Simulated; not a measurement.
Geometry relaxation of ZnSe (part 3 of 3)

ZnSe (slab, 16 atoms in the cell); DFT PBE, scalar-relativistic, plane waves, PAW, no spin polarisation; cutoff 420 eV, 2×2×1 k-mesh, Gaussian smearing of 0.05 eV. The structure derives from an entry of the Crystallography Open Database. The input holds or restrains some coordinates. It belongs to a series of runs on one base structure; here: clean slab, lower planes held.

Geometry of the input (Å; fractional positions):
```
8.1060  0.0000  0.0000
-4.0530  7.0200  0.0000
0.0000  0.0000  20.1366
Se 0.5000  0.0000  0.3973
Se 0.5000  0.5000  0.3973
Se 0.0000  0.0000  0.3973
Se -0.0000  0.5000  0.3973
Zn 0.1667  0.8333  0.4384
Zn 0.1667  0.3333  0.4384
Zn 0.6667  0.8333  0.4384
Zn 0.6667  0.3333  0.4384
Se 0.6667  0.8333  0.5616
Se 0.6667  0.3333  0.5616
Se 0.1667  0.8333  0.5616
Se 0.1667  0.3333  0.5616
Zn 0.3333  0.6667  0.6027
Zn 0.3333  0.1667  0.6027
Zn 0.8333  0.6667  0.6027
Zn 0.8333  0.1667  0.6027
```

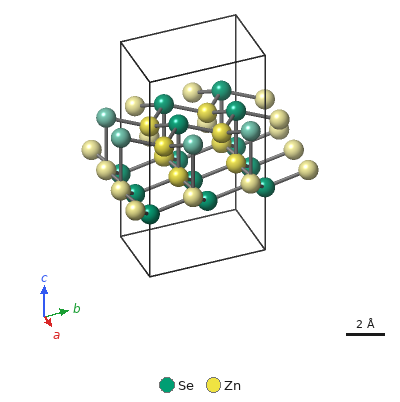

**Figure 1.** The geometry at step 11 of the log (ball-and-stick view of the cell of the calculation, with the vacuum cut short, seen slightly off an axis; neighbours outside the cell are drawn fainter).

Trajectory as extended XYZ, continued
```
16
Lattice="8.1060 0.0000 0.0000 -4.0530 7.0200 0.0000 0.0000 0.0000 20.1366" Properties=species:S:1:pos:R:3:forces:R:3 step=7 energy=-70311.86691
Se    4.0530    0.0000    8.0000    0.0000   0.0000   0.6383
Se    2.0265    3.5100    8.0000    0.0000   0.0000   0.6383
Se    0.0000    0.0000    8.0000    0.0000   0.0000   0.6383
Se   -2.0265    3.5100    8.0000    0.0000   0.0000   0.6383
Zn   -2.0265    5.8500    8.8273    0.0000   0.0000  -0.6473
Zn    0.0000    2.3400    8.8273    0.0000   0.0000  -0.6473
Zn    2.0265    5.8500    8.8273    0.0000   0.0000  -0.6473
Zn    4.0530    2.3400    8.8273    0.0000   0.0000  -0.6473
Se    2.0265    5.8500   11.6312    0.0000   0.0000   0.0231
Se    4.0530    2.3400   11.6312    0.0000   0.0000   0.0231
Se   -2.0265    5.8500   11.6312    0.0000   0.0000   0.0231
Se    0.0000    2.3400   11.6312    0.0000   0.0000   0.0231
Zn    0.0000    4.6800   11.7915    0.0000   0.0000  -0.0141
Zn    2.0265    1.1700   11.7915    0.0000   0.0000  -0.0141
Zn    4.0530    4.6800   11.7915    0.0000   0.0000  -0.0141
Zn    6.0795    1.1700   11.7915    0.0000   0.0000  -0.0141
16
Lattice="8.1060 0.0000 0.0000 -4.0530 7.0200 0.0000 0.0000 0.0000 20.1366" Properties=species:S:1:pos:R:3:forces:R:3 step=8 energy=-70311.91113
Se    4.0530    0.0000    8.0000    0.0000   0.0000   0.6479
Se    2.0265    3.5100    8.0000    0.0000   0.0000   0.6479
Se    0.0000    0.0000    8.0000    0.0000   0.0000   0.6479
Se   -2.0265    3.5100    8.0000    0.0000   0.0000   0.6479
Zn   -2.0265    5.8500    8.8273    0.0000   0.0000  -0.6333
Zn    0.0000    2.3400    8.8273    0.0000   0.0000  -0.6333
Zn    2.0265    5.8500    8.8273    0.0000   0.0000  -0.6333
Zn    4.0530    2.3400    8.8273    0.0000   0.0000  -0.6333
Se    2.0265    5.8500   11.6622    0.0000   0.0000   0.0928
Se    4.0530    2.3400   11.6622    0.0000   0.0000   0.0928
Se   -2.0265    5.8500   11.6622    0.0000   0.0000   0.0928
Se    0.0000    2.3400   11.6622    0.0000   0.0000   0.0928
Zn    0.0000    4.6800   11.5965    0.0000   0.0000  -0.1074
Zn    2.0265    1.1700   11.5965    0.0000   0.0000  -0.1074
Zn    4.0530    4.6800   11.5965    0.0000   0.0000  -0.1074
Zn    6.0795    1.1700   11.5965    0.0000   0.0000  -0.1074
16
Lattice="8.1060 0.0000 0.0000 -4.0530 7.0200 0.0000 0.0000 0.0000 20.1366" Properties=species:S:1:pos:R:3:forces:R:3 step=9 energy=-70312.06496
Se    4.0530    0.0000    8.0000    0.0000   0.0000   0.7007
Se    2.0265    3.5100    8.0000    0.0000   0.0000   0.7007
Se    0.0000    0.0000    8.0000    0.0000   0.0000   0.7007
Se   -2.0265    3.5100    8.0000    0.0000   0.0000   0.7007
Zn   -2.0265    5.8500    8.8273    0.0000   0.0000  -0.6631
Zn    0.0000    2.3400    8.8273    0.0000   0.0000  -0.6631
Zn    2.0265    5.8500    8.8273    0.0000   0.0000  -0.6631
Zn    4.0530    2.3400    8.8273    0.0000   0.0000  -0.6631
Se    2.0265    5.8500   11.6817    0.0000   0.0000   0.2175
Se    4.0530    2.3400   11.6817    0.0000   0.0000   0.2175
Se   -2.0265    5.8500   11.6817    0.0000   0.0000   0.2175
Se    0.0000    2.3400   11.6817    0.0000   0.0000   0.2175
Zn    0.0000    4.6800   11.4021    0.0000   0.0000  -0.2551
Zn    2.0265    1.1700   11.4021    0.0000   0.0000  -0.2551
Zn    4.0530    4.6800   11.4021    0.0000   0.0000  -0.2551
Zn    6.0795    1.1700   11.4021    0.0000   0.0000  -0.2551
16
Lattice="8.1060 0.0000 0.0000 -4.0530 7.0200 0.0000 0.0000 0.0000 20.1366" Properties=species:S:1:pos:R:3:forces:R:3 step=10 energy=-70312.30155
Se    4.0530    0.0000    8.0000    0.0000   0.0000   0.6895
Se    2.0265    3.5100    8.0000    0.0000   0.0000   0.6895
Se    0.0000    0.0000    8.0000    0.0000   0.0000   0.6895
Se   -2.0265    3.5100    8.0000    0.0000   0.0000   0.6895
Zn   -2.0265    5.8500    8.8273    0.0000   0.0000  -0.5061
Zn    0.0000    2.3400    8.8273    0.0000   0.0000  -0.5061
Zn    2.0265    5.8500    8.8273    0.0000   0.0000  -0.5061
Zn    4.0530    2.3400    8.8273    0.0000   0.0000  -0.5061
Se    2.0265    5.8500   11.7680    0.0000   0.0000  -0.0657
Se    4.0530    2.3400   11.7680    0.0000   0.0000  -0.0657
Se   -2.0265    5.8500   11.7680    0.0000   0.0000  -0.0657
Se    0.0000    2.3400   11.7680    0.0000   0.0000  -0.0657
Zn    0.0000    4.6800   11.2039    0.0000   0.0000  -0.1170
Zn    2.0265    1.1700   11.2039    0.0000   0.0000  -0.1170
Zn    4.0530    4.6800   11.2039    0.0000   0.0000  -0.1170
Zn    6.0795    1.1700   11.2039    0.0000   0.0000  -0.1170
16
Lattice="8.1060 0.0000 0.0000 -4.0530 7.0200 0.0000 0.0000 0.0000 20.1366" Properties=species:S:1:pos:R:3:forces:R:3 step=11 energy=-70312.35175
Se    4.0530    0.0000    8.0000    0.0000   0.0000   0.6247
Se    2.0265    3.5100    8.0000    0.0000   0.0000   0.6247
Se    0.0000    0.0000    8.0000    0.0000   0.0000   0.6247
Se   -2.0265    3.5100    8.0000    0.0000   0.0000   0.6247
Zn   -2.0265    5.8500    8.8273    0.0000   0.0000  -0.4718
Zn    0.0000    2.3400    8.8273    0.0000   0.0000  -0.4718
Zn    2.0265    5.8500    8.8273    0.0000   0.0000  -0.4718
Zn    4.0530    2.3400    8.8273    0.0000   0.0000  -0.4718
Se    2.0265    5.8500   11.7165    0.0000   0.0000  -0.0724
Se    4.0530    2.3400   11.7165    0.0000   0.0000  -0.0724
Se   -2.0265    5.8500   11.7165    0.0000   0.0000  -0.0724
Se    0.0000    2.3400   11.7165    0.0000   0.0000  -0.0724
Zn    0.0000    4.6800   11.1140    0.0000   0.0000  -0.0805
Zn    2.0265    1.1700   11.1140    0.0000   0.0000  -0.0805
Zn    4.0530    4.6800   11.1140    0.0000   0.0000  -0.0805
Zn    6.0795    1.1700   11.1140    0.0000   0.0000  -0.0805
16
Lattice="8.1060 0.0000 0.0000 -4.0530 7.0200 0.0000 0.0000 0.0000 20.1366" Properties=species:S:1:pos:R:3:forces:R:3 step=12 energy=-70312.40551
Se    4.0530    0.0000    8.0000    0.0000   0.0000   0.4389
Se    2.0265    3.5100    8.0000    0.0000   0.0000   0.4389
Se    0.0000    0.0000    8.0000    0.0000   0.0000   0.4389
Se   -2.0265    3.5100    8.0000    0.0000   0.0000   0.4389
Zn   -2.0265    5.8500    8.8273    0.0000   0.0000  -0.4728
Zn    0.0000    2.3400    8.8273    0.0000   0.0000  -0.4728
Zn    2.0265    5.8500    8.8273    0.0000   0.0000  -0.4728
Zn    4.0530    2.3400    8.8273    0.0000   0.0000  -0.4728
Se    2.0265    5.8500   11.5735    0.0000   0.0000   0.0717
Se    4.0530    2.3400   11.5735    0.0000   0.0000   0.0717
Se   -2.0265    5.8500   11.5735    0.0000   0.0000   0.0717
Se    0.0000    2.3400   11.5735    0.0000   0.0000   0.0717
Zn    0.0000    4.6800   10.9184    0.0000   0.0000  -0.0375
Zn    2.0265    1.1700   10.9184    0.0000   0.0000  -0.0375
Zn    4.0530    4.6800   10.9184    0.0000   0.0000  -0.0375
Zn    6.0795    1.1700   10.9184    0.0000   0.0000  -0.0375
16
Lattice="8.1060 0.0000 0.0000 -4.0530 7.0200 0.0000 0.0000 0.0000 20.1366" Properties=species:S:1:pos:R:3:forces:R:3 step=13 energy=-70312.40694
Se    4.0530    0.0000    8.0000    0.0000   0.0000   0.4381
Se    2.0265    3.5100    8.0000    0.0000   0.0000   0.4381
Se    0.0000    0.0000    8.0000    0.0000   0.0000   0.4381
Se   -2.0265    3.5100    8.0000    0.0000   0.0000   0.4381
Zn   -2.0265    5.8500    8.8273    0.0000   0.0000  -0.4251
Zn    0.0000    2.3400    8.8273    0.0000   0.0000  -0.4251
Zn    2.0265    5.8500    8.8273    0.0000   0.0000  -0.4251
Zn    4.0530    2.3400    8.8273    0.0000   0.0000  -0.4251
Se    2.0265    5.8500   11.5935    0.0000   0.0000  -0.0426
Se    4.0530    2.3400   11.5935    0.0000   0.0000  -0.0426
Se   -2.0265    5.8500   11.5935    0.0000   0.0000  -0.0426
Se    0.0000    2.3400   11.5935    0.0000   0.0000  -0.0426
Zn    0.0000    4.6800   10.9063    0.0000   0.0000   0.0296
Zn    2.0265    1.1700   10.9063    0.0000   0.0000   0.0296
Zn    4.0530    4.6800   10.9063    0.0000   0.0000   0.0296
Zn    6.0795    1.1700   10.9063    0.0000   0.0000   0.0296
16
Lattice="8.1060 0.0000 0.0000 -4.0530 7.0200 0.0000 0.0000 0.0000 20.1366" Properties=species:S:1:pos:R:3:forces:R:3 step=14 energy=-70312.40789
Se    4.0530    0.0000    8.0000    0.0000   0.0000   0.4421
Se    2.0265    3.5100    8.0000    0.0000   0.0000   0.4421
Se    0.0000    0.0000    8.0000    0.0000   0.0000   0.4421
Se   -2.0265    3.5100    8.0000    0.0000   0.0000   0.4421
Zn   -2.0265    5.8500    8.8273    0.0000   0.0000  -0.4436
Zn    0.0000    2.3400    8.8273    0.0000   0.0000  -0.4436
Zn    2.0265    5.8500    8.8273    0.0000   0.0000  -0.4436
Zn    4.0530    2.3400    8.8273    0.0000   0.0000  -0.4436
Se    2.0265    5.8500   11.5879    0.0000   0.0000   0.0009
Se    4.0530    2.3400   11.5879    0.0000   0.0000   0.0009
Se   -2.0265    5.8500   11.5879    0.0000   0.0000   0.0009
Se    0.0000    2.3400   11.5879    0.0000   0.0000   0.0009
Zn    0.0000    4.6800   10.9145    0.0000   0.0000   0.0006
Zn    2.0265    1.1700   10.9145    0.0000   0.0000   0.0006
Zn    4.0530    4.6800   10.9145    0.0000   0.0000   0.0006
Zn    6.0795    1.1700   10.9145    0.0000   0.0000   0.0006
```

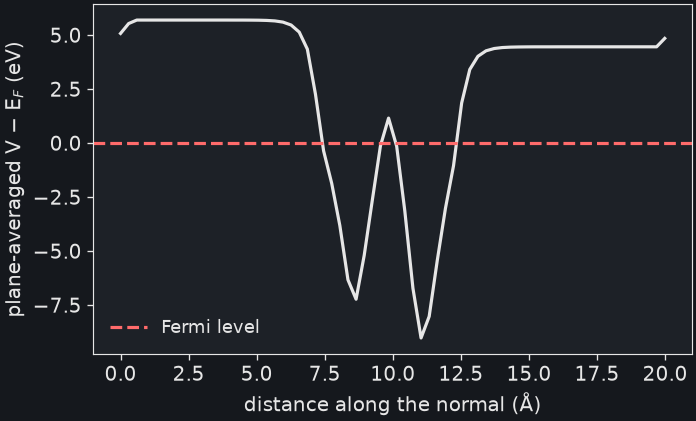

**Figure 2.** Plane average of the electrostatic potential energy of an electron across the cell, from the Fermi level. The vacuum level lies 4.46 eV above the Fermi level on the upper side and 5.70 eV on the lower.

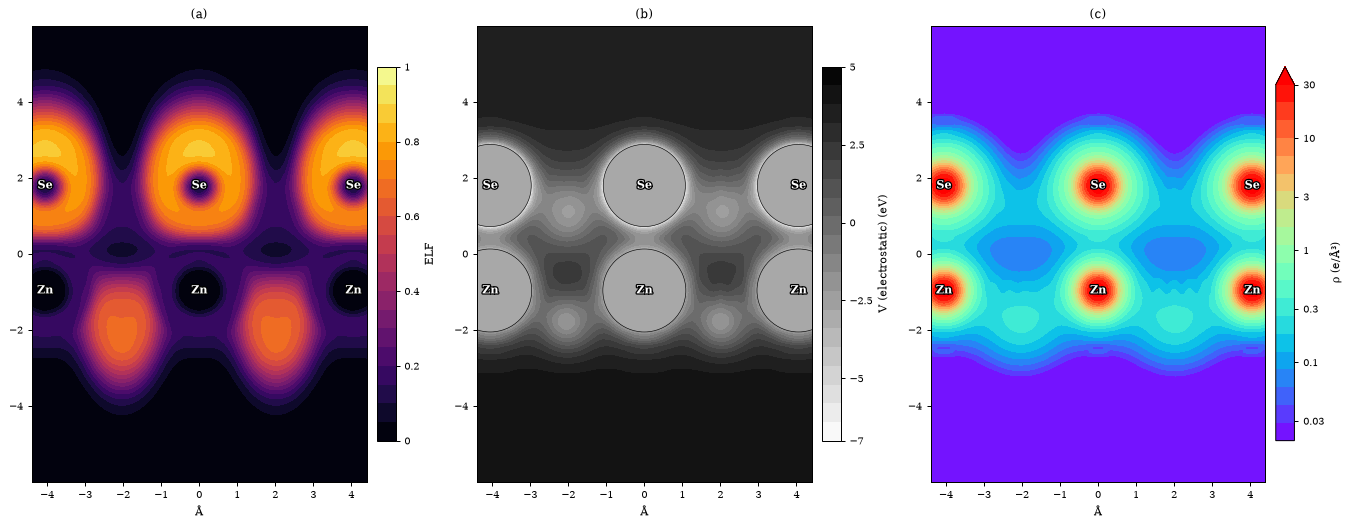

**Figure 3.** (a) ELF; (b) electrostatic potential (local pseudopotential plus Hartree) felt by an electron; (c) valence pseudo-density on the (010) plane of the calculation cell, a cut from vacuum to vacuum. Grey discs, where drawn, cover atomic cores. Zn–Se (2.76 Å): ρ at the midpoint is about 0.29 e/Å³, with its minimum of 0.21 e/Å³ about 1.2 Å from Zn; the ELF peaks at about 0.75 in the valence shell of Se, 0.9 Å from its nucleus, and drops to about 0.15 between the two atoms. The density dies away to nearly zero in the vacuum. In a PAW calculation such maps are meaningful between the atoms, not at the nuclei.

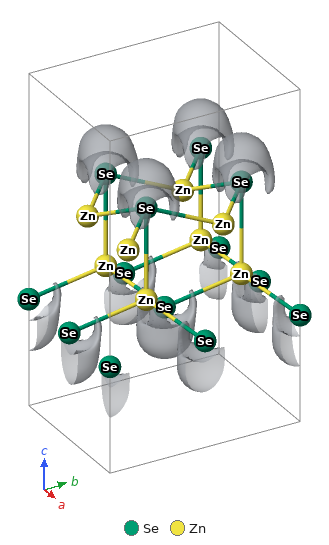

**Figure 4.** Isosurface of the ELF at 0.8 (grey), seen slightly off an axis. Only the valence region is drawn (cores and ρ < 0.01 e/Å³ removed). Sticks mark near contacts. Values along some short contacts: Zn–Se (2.43 Å): the ELF is about 0.60 at the midpoint. Zn–Se (2.48 Å): the ELF is about 0.60 at the midpoint.

Key numbers

| quantity | value |
| --- | --- |
| outcome | converged under the restraints of the input |
| electrons treated | 224 |
| free energy | −70312.4079 eV |
| vacuum level above the Fermi level, top face | 4.46 eV |
| vacuum level above the Fermi level, bottom face | 5.70 eV |
| Fermi energy | −1.074 eV |
| gap on the k-point mesh | 0.96 eV |
| final volume | 1145.87 Å³ |
| vacuum level above the Fermi level (upper face) | 4.46 eV |
| largest force (length of the vector) at the end, held atoms and coordinates included | 0.444 eV/Å |
| hardware | 4 threads of Arm Neoverse V1, 24 GiB of memory available, shared host |
| wall time | 94 s (CPU time 6 min) |
| peak memory | 1.9 GiB |
